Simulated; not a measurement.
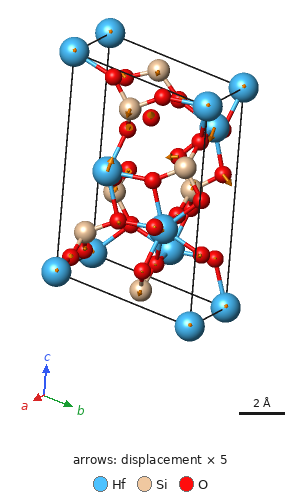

This is a relaxation of a defect cell of composition Hf5Si6O24 (cell charge −4). The starting structure is drawn; orange arrows show the displacements, 5 times their true length.

The picture is a ball-and-stick view of the cell of the calculation, seen slightly off an axis.

Theory: DFT PBEsol, scalar-relativistic, plane waves, PAW. (plane-wave cutoff 420 eV; k-point mesh 2 × 2 × 2; occupations gaussian; smearing width 0.02 eV; collinear spin; atoms relaxed in a fixed cell; force threshold 0.03 eV/Å; at most 40 steps)

> Describe the change and its energy.

After 4 geometry steps the energy has fallen by 1.825 eV per cell of the calculation. Largest force component: 5.9 eV/Å at the start, 0.011 eV/Å at the end. The largest move is that of a Hf atom, 0.15 Å along [1 1 2]. Largest moves by element: Hf 0.15 Å, O 0.14 Å, Si 0.10 Å. The lattice vectors keep their values. Among the contacts that change: Hf–Si 3.051 → 2.809 Å, Hf–O 2.285 → 2.456 Å, O–Si 1.617 → 1.666 Å, O–Si 1.637 → 1.596 Å. Among the angles between lasting bonds that change: O–Si–O 85.3° → 99.0°, O–Si–O 86.5° → 99.0°, Hf–O–Si 107.0° → 96.1°. The program noted that the starting moments weren't kept.

Limits of the set-up: the periodic images lie only 6.6 Å apart, so the values are limited by the cell's size; the cell is charged, on a uniform background, and energies carry no finite-size correction.

Cost: the PBEsol relaxation behind this (35 atoms in its input) took 71 s (wall time) on 8 threads of Arm Neoverse V2, with a peak memory of 2.8 GiB. The command was `dft run input.yaml --threads 8 --pin off --max-ram 16384MiB --backend cpu --events-out ev --progress --plain --runs-dir out`. The host was shared, so the time is rough. The program was a development build.
